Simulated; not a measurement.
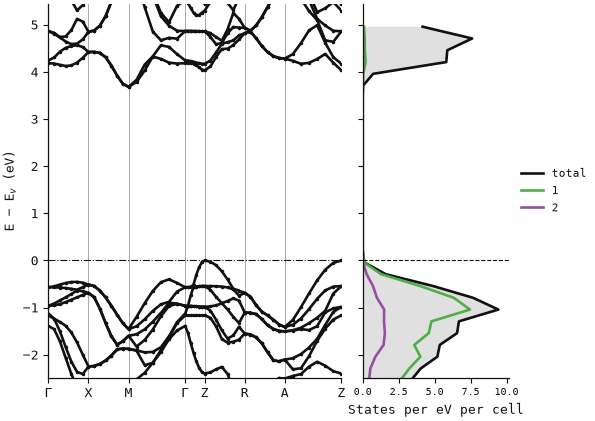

Band structure and density of states. Energies are counted from the top of the valence band. The path runs straight from each named point to the next. The partial curves are projected on Löwdin-orthogonalised atomic shells; they sum to less than the total at higher energies, where shells without a projector contribute.

System: CaHBr, space group P4/nmm, 6 atoms in the cell, a database entry, rescaled.

DFT with PBE, PAW plane waves, no spin polarisation, 7×7×4 k mesh, 420 eV cutoff.

Question: Assign each number in the legend. The candidates: Br 4p, H 1s.

Answer: 1 is Br 4p; 2 is H 1s.

Question: Read off the fundamental gap and say whether it is direct.

Answer: A wide-gap semiconductor or insulator. The gap along this path is 3.68 eV and indirect, from the valence-band top at Z to the conduction-band bottom at M; the smallest direct gap is 4.03 eV, at Z.

The atoms aren't at rest in this cell (largest force 1.1 eV/Å), so the relaxed material can differ.

Timing: the run behind this (6 atoms in its input) took 31 s of wall time on one thread (processor not recorded). The program was a development build.
